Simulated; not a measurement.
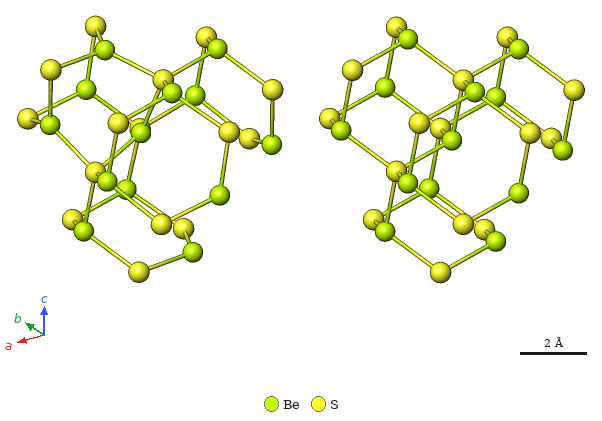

Two geometries of a defect cell of composition Be8S7 (cell charge +2), drawn at one scale. One is the start of a relaxation, the other its converged end. Style: ball-and-stick. Shown: the atoms within 4.2 Å of the atom that moves most (axes of the conventional cell (4 times the calculation's cell) (origin shifted)), from a free direction. Lengths and directions refer to the drawn axes.

Method: DFT PBE, scalar-relativistic, plane waves, PAW. Settings: plane-wave cutoff 420 eV; k-point mesh 4 × 4 × 4; occupations gaussian; smearing width 0.05 eV; no spin polarisation; atoms relaxed in a fixed cell; force threshold 0.02 eV/Å; at most 50 steps.

**Which of the two is the end point?**

The left one is the relaxed one. Case: S vacancy, atoms relaxed. Over 4 accepted moves (5 points after the start) the energy falls by 2.138 eV per cell of the calculation. Largest force component: 1.3 eV/Å at the start, 0.00072 eV/Å at the end. 1 step only repeated the SCF at the same geometry. The largest moves, 0.38 Å, are those of Be atoms. Largest moves by element: Be 0.38 Å, S 0.03 Å. The cell stays as it was. Some distances before and after: Be–S 2.111 → 2.039 Å, Be–S 2.111 → 2.116 Å. Bond angles that change, for instance: Be–S–Be 109.5° → 87.7°, S–Be–S 109.5° → 117.8°, Be–S–Be 109.5° → 114.1°.

Limits of the set-up: the periodic images lie only 6.9 Å apart, so the values are limited by the cell's size; the cell is charged, on a uniform background, and energies carry no finite-size correction.

Time and hardware: the PBE relaxation behind this (15 atoms in its input) needed 12 s of wall time on 4 threads of Arm Neoverse V1, with a peak memory of 0.56 GiB. Command: `dft run input.yaml --threads 4 --pin off --max-ram 9216MiB --backend cpu --events-out ev --progress --plain --runs-dir out`. The host was shared with other jobs. The program was a development build.
